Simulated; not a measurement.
System: TaN, space group P-6m2 (No. 187).

Structure:
```
CELL_PARAMETERS angstrom
2.92399 0.00000 0.00000
-1.46199 2.53225 0.00000
0.00000 0.00000 2.87073
ATOMIC_POSITIONS crystal
Ta 0.33333 0.66667 0.50000
N 0.00000 0.00000 0.00000
```

How it was computed, with an electronic-structure code: biaxial strain in the xy plane and strain along z of a crystal, fractional coordinates fixed, by plane-wave density functional theory with PAW datasets, free energies less that of the undisturbed cell. Level: PBEsol, no spin polarisation.

| setting | value |
| --- | --- |
| wave cutoff | 420 eV |
| k mesh | 24×24×20 |
| occupations | Gaussian |
| smearing width | 0.15 eV |
| k shift | (0, 0, 0) (mesh steps) |
| start | relaxed |

What does the calculation give for the map of the energy change over strain zz and strain xx = yy? The grid: strain zz −0.08, −0.04, 0, 0.04, 0.08 ; strain xx = yy −0.08, −0.04, 0, 0.04, 0.08.

At the origin the energy is lower than all eight neighbouring grid points, so a minimum lies at or close to the given structure. The energy change is least, 0 meV/atom, at strain zz of 0 and strain xx = yy of 0, and largest, 912 meV/atom, at strain zz of −0.08 and strain xx = yy of −0.08. Near the origin the softest direction lies along strain zz, turned by about 17° so that strain xx = yy takes the opposite sign; the curvature across the valley is 2.5 times that along it.

Energy change (meV/atom); rows strain xx = yy, columns strain zz:
|  | −0.08 | −0.04 | 0 | 0.04 | 0.08 |
| --- | --- | --- | --- | --- | --- |
| −0.08 | 912 | 619 | 464 | 420 | 467 |
| −0.04 | 419 | 199 | 105 | 111 | 197 |
| 0 | 216 | 50 | 0 | 42 | 155 |
| 0.04 | 230 | 102 | 85 | 152 | 284 |
| 0.08 | 399 | 302 | 308 | 392 | 536 |

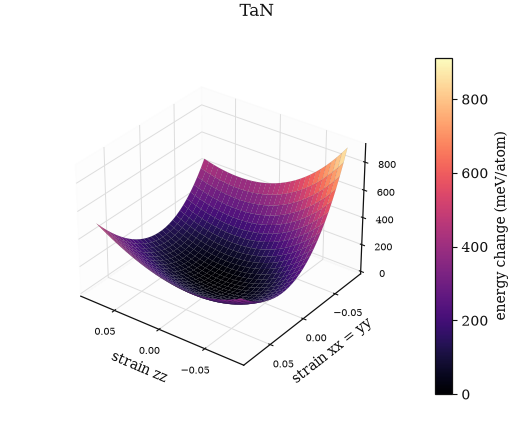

Time and hardware: 25 of the runs behind this (PBEsol single point; inputs of 2 atoms) needed 4.8 to 9.1 s of wall time each (median 7 s), on 1 to 2 threads of AMD EPYC 7R43 (Zen 3) or Intel Xeon 6975P-C (Granite Rapids). Launch command of the longest: `dft run input.yaml --threads 2 --pin off --max-ram 5120MiB --backend cpu --events-out ev --progress --plain --runs-dir out`. The hosts were shared, so the times are rough. The program was a development build.
